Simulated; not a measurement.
The coordinates of a crystal:

```yaml
crystal:
  lattice:
    - [2.90830, 0.00000, 0.00000]
    - [0.00000, 2.90830, 0.00000]
    - [0.00000, 0.00000, 2.90830]
  atoms:
    - { symbol: Zn, position: [0.50000, 0.50000, 0.50000] }
    - { symbol: Ni, position: [0.00000, 0.00000, 0.00000] }
```

> Summarise the structure in words.

The formula is ZnNi. The structure has Pm-3m (No. 221) symmetry and a primitive cubic lattice. This arrangement goes by the name caesium chloride (CsCl, B2) type. There are 2 atoms in the cell: 1 Zn, 1 Ni. Each Zn is bonded to eight Ni in a cubic arrangement at 2.52 Å. Each Ni is bonded to eight Zn in a cubic arrangement at 2.52 Å. The bonds build a three-dimensional framework.

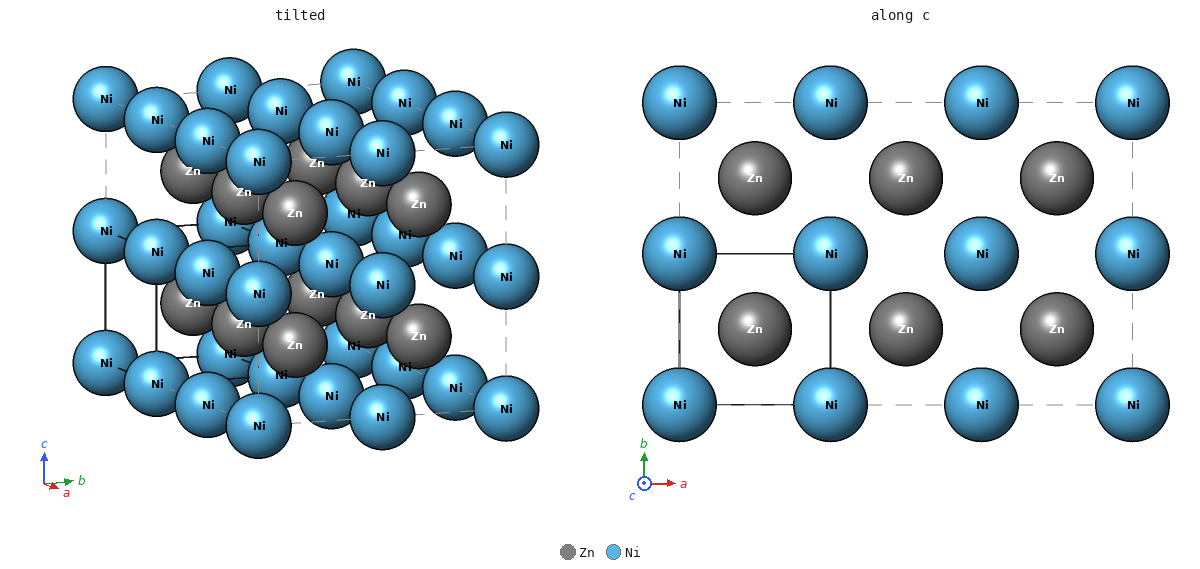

Drawn in the spheres-only manner and seen slightly off an axis and along the c axis. A block of 3×2×2 cells is shown, with one conventional unit cell in solid outline. Colours: zinc grey, nickel blue.

It goes back to a structure as deposited in the Crystallography Open Database. Earlier steps of the study may have refined or changed the cell and positions. It was run through an electronic-structure code as a DFT input.

At this level of theory the cell isn't at rest (stretched, at -16 GPa), so its distances can differ from those at equilibrium, the more so the softer the solid.

Run time: a run of the LDA single point behind this (2 atoms in its input) took 3.7 s of wall time on one thread of Arm Neoverse V1, with a peak memory of 0.28 GiB. Command: `dft run input.yaml --threads 1 --pin off --max-ram 3072MiB --backend cpu --events-out ev --progress --plain --runs-dir out`. The host was shared, and the program was a development build.
